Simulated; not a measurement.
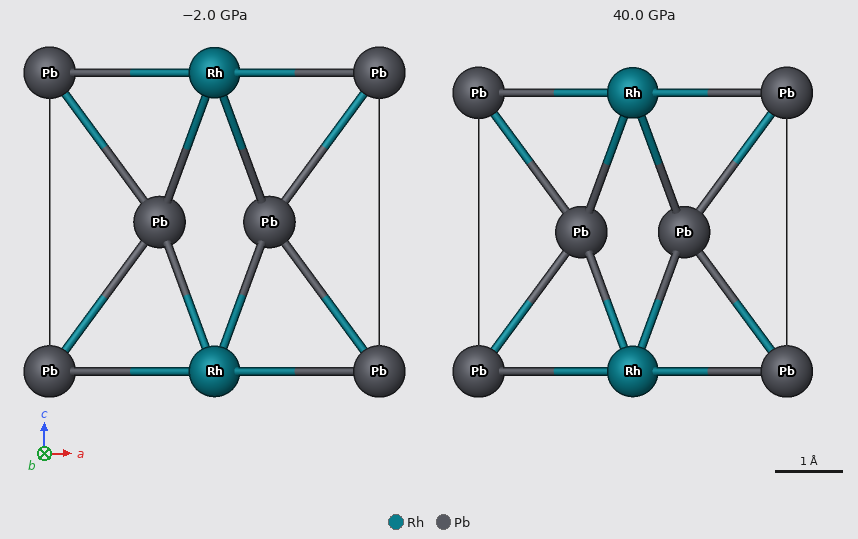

A crystal of RhPb (set up in P6/mmm), relaxed (cell and atoms) at several target pressures. The picture shows the first and the last member. Style: ball-and-stick. Shown: the cell of the calculation, along the b axis.

Computed with an electronic-structure code: DFT PBEsol, scalar-relativistic, plane waves, PAW. Settings: plane-wave cutoff 420 eV; k-point mesh 6 × 6 × 8 at −2.0 to 20.0, 12 × 12 × 8 at 40.0 GPa; occupations gaussian; smearing width 0.1 eV; no spin polarisation; cell and atoms relaxed; force threshold 0.008 eV/Å.

```json
{"pressure (GPa)": "−2.0", "volume (Å³/atom)": "20.898", "a (Å)": "5.693", "c (Å)": "4.467"}
{"pressure (GPa)": "0.0", "volume (Å³/atom)": "20.563", "a (Å)": "5.663", "c (Å)": "4.443"}
{"pressure (GPa)": "2.0", "volume (Å³/atom)": "20.260", "a (Å)": "5.635", "c (Å)": "4.420"}
{"pressure (GPa)": "5.0", "volume (Å³/atom)": "19.850", "a (Å)": "5.598", "c (Å)": "4.389"}
{"pressure (GPa)": "10.0", "volume (Å³/atom)": "19.266", "a (Å)": "5.543", "c (Å)": "4.344"}
{"pressure (GPa)": "20.0", "volume (Å³/atom)": "?", "a (Å)": "?", "c (Å)": "?"}
{"pressure (GPa)": "40.0", "volume (Å³/atom)": "17.027", "a (Å)": "5.321", "c (Å)": "4.166"}
```

Estimate the missing row from the others, and compare with the calculation.

Murnaghan's form V = V₀(1 + B′P/B₀)^(−1/B′), with V₀ = 20.563 Å³ from the row at zero pressure, fits the other rows with B₀ = 130 GPa and B′ = 4.80 (largest miss 0.006 Å³). At 20.0 GPa it gives 20.563 × (1 + 4.80 × 20.0/130)^(−1/4.80) = 18.325 Å³ per atom. The calculation gives 18.339 Å³/atom (a = 5.454 Å, c = 4.271 Å). The estimate is 0.014 Å³/atom too low. From the first member to the last: Pb–Rh 2.847 → 2.661 Å, Rh–Rh 2.847 → 2.661 Å, Pb–Rh 2.773 → 2.588 Å.

The whole series:

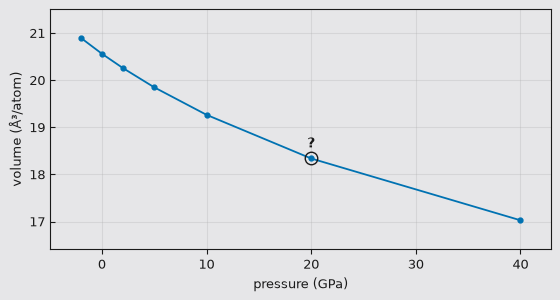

Whether another phase lies lower wasn't checked.

Cost: 7 of the runs behind this (inputs of 6 atoms) took 34 s to 2.3 min of wall time each (median 52 s), on 1 to 2 threads of Arm Neoverse V2. Of these: PBEsol cell relaxation, 34 s on 2 threads. Launch command of the longest: `dft run input.yaml --threads 1 --pin off --max-ram 2560MiB --backend cpu --events-out ev --progress --plain --runs-dir out`. The hosts were shared, and the program was a development build.
